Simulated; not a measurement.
Start from this file.

```
Tl
1.0
     4.24236    0.00000    0.00000
     0.00000    4.24236    0.00000
     0.00000    0.00000    4.24236
Tl
4
Direct
  0.00000 0.00000 0.00000
  0.00000 0.50000 0.50000
  0.50000 0.00000 0.50000
  0.50000 0.50000 0.00000
```

> Give a crystallographic description of this input.

The element is thallium. It belongs to space group Fm-3m (No. 225) and has a face-centred cubic lattice. Among the common structure types it is face-centred cubic (Cu type). The cell holds four atoms. Around each Tl lie twelve Tl in a cuboctahedral arrangement at 3.00 Å. The bonds build a three-dimensional framework.

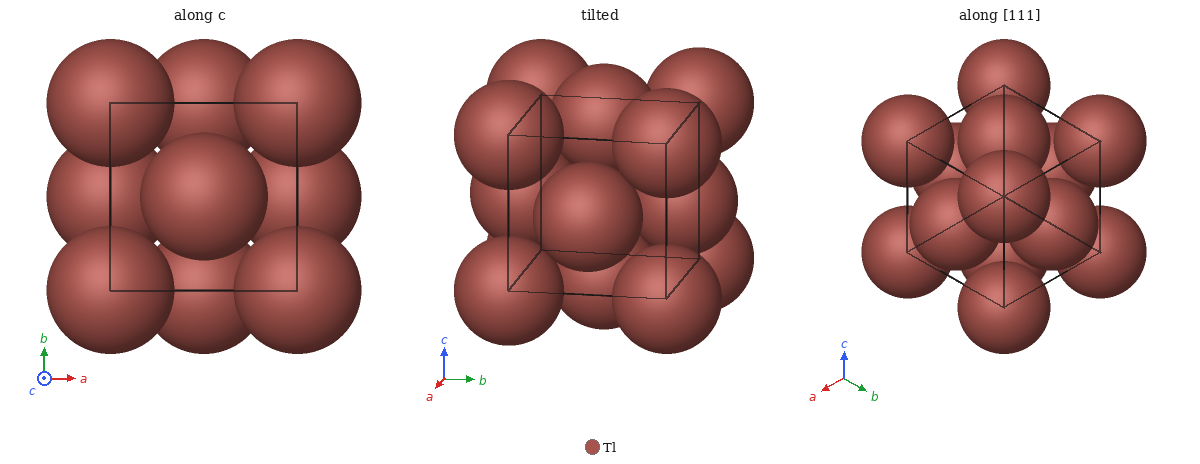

A space-filling rendering, viewed along the c axis, slightly off an axis and along [111]. The edges of the conventional unit cell are marked.

Starting structure: a structure as deposited in the Crystallography Open Database. The cell was then strained or its atoms displaced on purpose. The program was used for an electronic-structure calculation on it.

At this level of theory the cell isn't at rest (compressed, at 51 GPa), so its distances can differ from those at equilibrium, the more so the softer the solid.

Run time: the run behind this needed 3.2 s of wall time on one thread (processor not recorded). The program was a development build.
